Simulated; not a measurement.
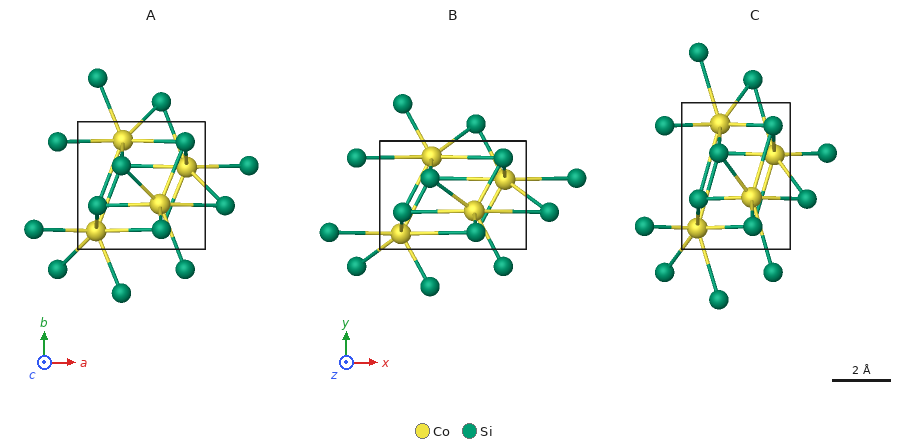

Solid CoSi (P2_13): the cell is strained along x and oppositely along y, with the atoms kept at their fractional coordinates. x, y and z are the Cartesian axes of the input. Style: ball-and-stick. Shown: the cell of the calculation, along the c axis.

The calculation used DFT PBE, scalar-relativistic, plane waves, PAW. (plane-wave cutoff 420 eV; k-point mesh 10 × 10 × 10; occupations gaussian; smearing width 0.15 eV; no spin polarisation). Energies (free energies at the smearing named) are counted from the relaxed crystal.

> Rank the frames from lowest to highest energy.

Lowest first: A (the strain 0.00, 0 meV/atom), B (the strain 0.15, 359 meV/atom), C (the strain −0.15, 438 meV/atom). Over the whole scan: the lowest computed point lies at the strain 0.00 (0 meV/atom). The end points stand at 438 meV/atom (−0.15) and 359 meV/atom (0.15). The distortion takes the space group from P2_13 to P2_12_12_1. At the strain −0.15 the cell of the drawing goes a 4.431 → 3.766 Å, b 4.431 → 5.095 Å.

Timing: 6 of the runs behind this (PBE single point; inputs of 8 atoms) took 16 to 39 s of wall time each (median 36 s), on 2 threads of Intel Xeon Platinum 8259CL (Skylake/Cascade Lake). The hosts were shared, so the times are rough. The program was a development build.
